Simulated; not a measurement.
```cif
data_structure
_symmetry_space_group_name_H-M 'P 1'
_symmetry_Int_Tables_number 1
_cell_length_a 2.6258
_cell_length_b 2.6258
_cell_length_c 3.6461
_cell_angle_alpha 90.000
_cell_angle_beta 90.000
_cell_angle_gamma 120.000
_cell_volume 21.77
loop_
_atom_site_label
_atom_site_type_symbol
_atom_site_fract_x
_atom_site_fract_y
_atom_site_fract_z
_atom_site_occupancy
Co1 Co 0.66667 0.33333 0.25986 1
Co2 Co 0.33333 0.66667 0.74014 1
```

Space group P-3m1; a cell that goes back to a database of computed crystals (as listed there, or changed since), not necessarily the ambient phase; not relaxed (largest force 0.8 eV/Å); computed pressure about −5 GPa in this cell; spin-polarised.

These are results of an electronic-structure code, DFT PBEsol, scalar-relativistic, plane waves, PAW, not measurements.

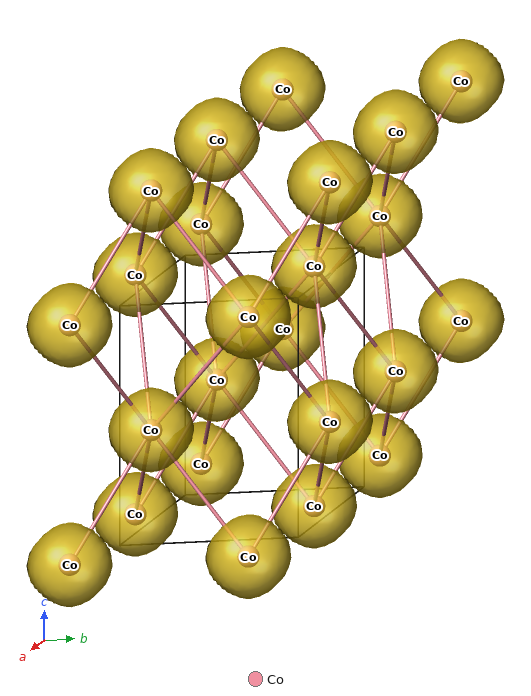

Co. Isosurface of the magnetisation density (up minus down) at +0.4 e/Å³ (yellow), seen slightly off an axis. Sticks mark near contacts.

In a PAW calculation such maps are meaningful between the atoms, not at the nuclei.

**Which atoms carry the moments, and with what signs?**

The largest spin moments sit on Co: +1.7 μB (×2) in one cell of 2 atoms: parallel moments (a ferromagnetic arrangement) in this solution. The cell of the calculation (2 atoms) carries 3.2 μB of net spin moment.

A run of the PBEsol single point behind this (2 atoms in its input) took 68 s on one thread of Intel Xeon at 2.7 GHz, with a peak memory of 0.85 GiB. Command: `dft run input.yaml --threads 1 --pin off --max-ram 2560MiB --backend cpu --events-out ev --progress --plain --runs-dir out`. The host was shared, so the time is rough. The program was a development build.
